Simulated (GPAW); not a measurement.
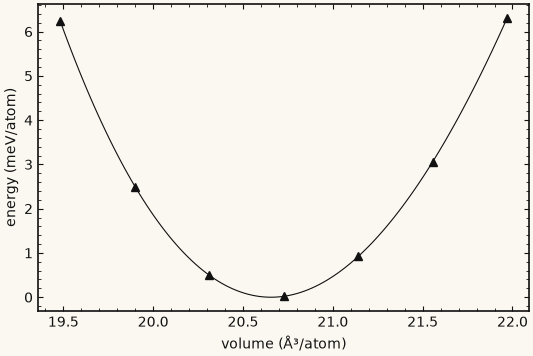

The picture above shows the energy against volume for Na₃N, space group P6/mmm (No. 191).

The given structure:
```
CELL_PARAMETERS angstrom
4.48495 0.00000 0.00000
-2.24248 3.88408 0.00000
0.00000 0.00000 4.75924
ATOMIC_POSITIONS crystal
Na 0.00000 0.00000 0.50000
Na 0.66667 0.33333 0.00000
Na 0.33333 0.66667 0.00000
N 0.00000 0.00000 0.00000
```

Calculation (GPAW 26.7.0): PAW DFT in plane waves, on a grid or in atomic orbitals, no spin polarisation; energies at scaled volumes of the given cell, shape and fractions fixed, counted from the fit's minimum, third-order Birch-Murnaghan fit. Level: PBE.

```json
{"setting": "k mesh", "value": "7×7×6"}
{"setting": "occupations", "value": "Fermi–Dirac"}
{"setting": "smearing width", "value": "0.05 eV"}
{"setting": "potentials", "value": "GPAW PAW data sets (gpaw data 1.2.1)"}
{"setting": "wave cutoff", "value": "800 eV"}
{"setting": "program settings", "value": "basis pw"}
```

What equilibrium volume and bulk modulus follow from the curve?

A third-order Birch–Murnaghan fit gives V0 = 20.66 Å³/atom, B0 = 27 GPa and B′ = 4.4.

Note: the atomic fractions, and in a volume scan the shape, are frozen while scaling, which makes layered, chain and framework solids too stiff.

The PBE equation of state behind this (4 atoms in its input) took 7.2 min of wall time on one thread of Arm Neoverse V1. The host was shared with other jobs.
